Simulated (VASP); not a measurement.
## SnS: 7 runs along one coordinate

System: SnS (Fm-3m, 2 atoms in the cell).
Method: Kohn-Sham DFT of a periodic cell, PBEsol, VASP PAW PBE potentials, recommended, no spin polarisation (VASP 6.6.1).

The 7 runs differ only in the geometry, by an even scaling of the cell at fixed fractional positions. The structure derives from an entry of the Crystallography Open Database.

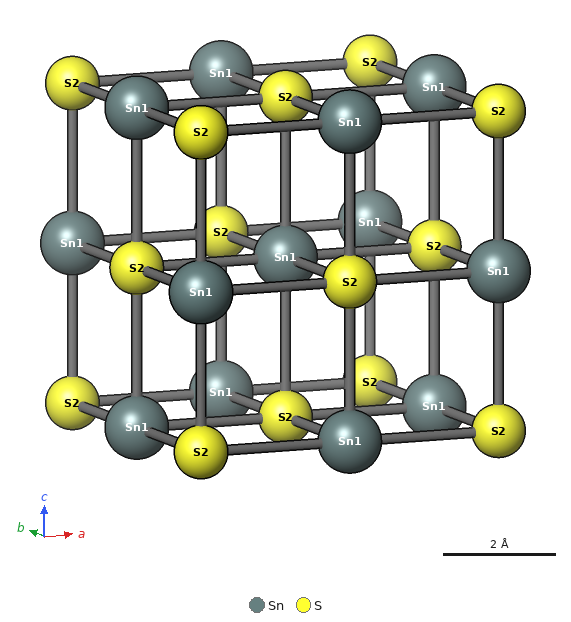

Figure 1. The structure of run 4 (ball-and-stick view of the cell 4 times as large as that of the calculation, set on its symmetry axes, seen slightly off an axis; atoms are numbered from 1 in the order of the input).

**INCAR of run 4**
```
SYSTEM = SnS
  PREC = Accurate
  ENCUT = 520
  EDIFF = 1E-7
  ISMEAR = -1
  SIGMA = 0.05
  LREAL = .False.
  LASPH = .True.
  NELM = 100
  ALGO = Normal
  ISIF = 2
  LWAVE = .False.
  LCHARG = .False.
  GGA = PS
  NBANDS = 17
```

**KPOINTS of run 4**
```
Automatic mesh
0
Gamma
  8 8 8
  0 0 0
```

**POSCAR of run 4**
```
SnS
1.0
    0.0000000000      2.9000000000      2.9000000000
    2.9000000000      0.0000000000      2.9000000000
    2.9000000000      2.9000000000      0.0000000000
Sn S
1 1
Direct
    0.5000000000      0.5000000000      0.5000000000
    0.0000000000      0.0000000000      0.0000000000
```

Command:
```bash
cat potpaw_PBE.64/Sn_d/POTCAR potpaw_PBE.64/S/POTCAR > POTCAR
mpirun -np 1 vasp_std > vasp.out
```

Run 3 differs from it as follows:
```diff
-    0.0000000000      2.9000000000      2.9000000000
-    2.9000000000      0.0000000000      2.9000000000
-    2.9000000000      2.9000000000      0.0000000000
+    0.0000000000      2.8805363263      2.8805363263
+    2.8805363263      0.0000000000      2.8805363263
+    2.8805363263      2.8805363263      0.0000000000
```

**Results, with one run withheld**

```tsv
run	volume per atom (Å³)	free energy per atom, from the lowest run given (meV)	pressure (GPa)	gap on the mesh (eV)
1	22.926	4.08	1.99	0.73
2	23.413	0.00	0.58	0.71
3	23.901	?	?	?
4	24.389	3.59	−1.82	0.67
5	24.877	10.51	−2.84	0.62
6	25.365	20.39	−3.76	0.53
7	25.852	32.96	−4.59	0.45
```

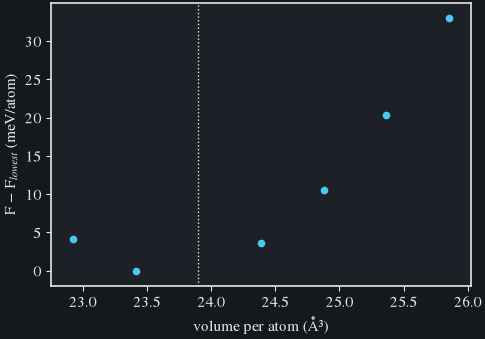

Figure 2. Free energy per atom of the runs given; the dotted line marks run 3.

Estimate the energy of run 3 from the others.

A cubic polynomial in V^(−2/3) (the Birch–Murnaghan form), fitted to the 6 runs given, misses them by at most 0.01 meV per atom. With x = V^(−2/3) − 0.11876 Å⁻², it reads F = 4.0921 − 3558.4 x + 6.9029e+05 x² − 33977 x³ (meV per atom). At run 3 it gives −0.03 meV per atom, and the run itself gives −0.04. The slope of the fit gives a pressure −dF/dV of −0.61 GPa there, and the run prints −0.68 GPa. The two needn't agree exactly: the fit is approximate, and the printed stress carries an error of its own. The fit has its minimum at 23.659 Å³ per atom, where V d²F/dV² gives 61.2 GPa: the bulk modulus at this level, since symmetry fixes the shape and the positions. The gap on the mesh goes, without turning, from 0.73 eV in run 1 to 0.45 eV in run 7; run 3 has 0.69 eV. These are gaps of this functional on this mesh, which can miss the band edges; they aren't the measured gap.

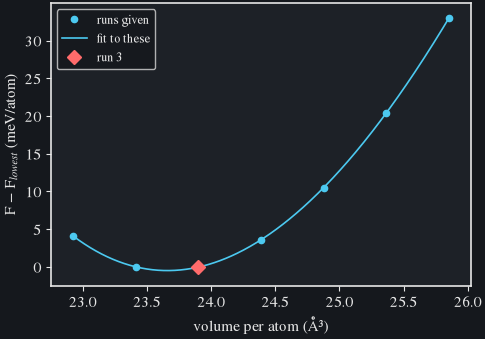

Figure 3. The fit and the withheld run.

**OSZICAR and lines of OUTCAR (run 3)**
```
N       E                     dE             d eps       ncg     rms          rms(c)
DAV:   1     0.129876943361E+03    0.12988E+03   -0.10145E+04   996   0.155E+03
DAV:   2     0.275498807092E+01   -0.12712E+03   -0.12295E+03  1042   0.349E+02
DAV:   3    -0.949430454550E+01   -0.12249E+02   -0.12170E+02  1282   0.926E+01
DAV:   4    -0.977211653015E+01   -0.27781E+00   -0.27749E+00  1167   0.148E+01
DAV:   5    -0.977879681484E+01   -0.66803E-02   -0.66795E-02  1342   0.237E+00    0.595E+00
DAV:   6    -0.952168368907E+01    0.25711E+00   -0.70249E-01  1474   0.523E+00    0.384E+00
DAV:   7    -0.951916673396E+01    0.25170E-02   -0.76790E-02  1203   0.138E+00    0.176E+00
DAV:   8    -0.951849966930E+01    0.66706E-03   -0.78762E-03  1224   0.706E-01    0.883E-02
DAV:   9    -0.951840441352E+01    0.95256E-04   -0.11564E-03  1495   0.222E-01    0.633E-02
DAV:  10    -0.951844366842E+01   -0.39255E-04   -0.13376E-04  1237   0.845E-02    0.189E-02
DAV:  11    -0.951844465580E+01   -0.98738E-06   -0.76122E-06  1237   0.190E-02    0.691E-03
DAV:  12    -0.951844453862E+01    0.11718E-06   -0.81834E-07  1317   0.833E-03    0.243E-03
DAV:  13    -0.951844449958E+01    0.39036E-07   -0.56811E-08   779   0.169E-03
   1 F= -.95184445E+01 E0= -.95184256E+01  d E =-.378173E-04
[... from OUTCAR:]
  free energy    TOTEN  =        -9.51844450 eV
  energy without entropy =       -9.51840668  energy(sigma->0) =       -9.51842559
 E-fermi :   6.9351     XC(G=0): -10.1060     alpha+bet :-11.8423
  free  energy   TOTEN  =        -9.5184444996 eV
  energy  without entropy=       -9.5184066823  energy(sigma->0) =       -9.51842559
```

Wall-clock times with 2 atoms in the input: PBEsol single point, 14 s; PBEsol equation of state (6 runs), 14 to 17 s each. They ran on one MPI rank of Intel Xeon Platinum 8488C (Sapphire Rapids). This isn't a like-for-like benchmark. The hosts were shared with other jobs.
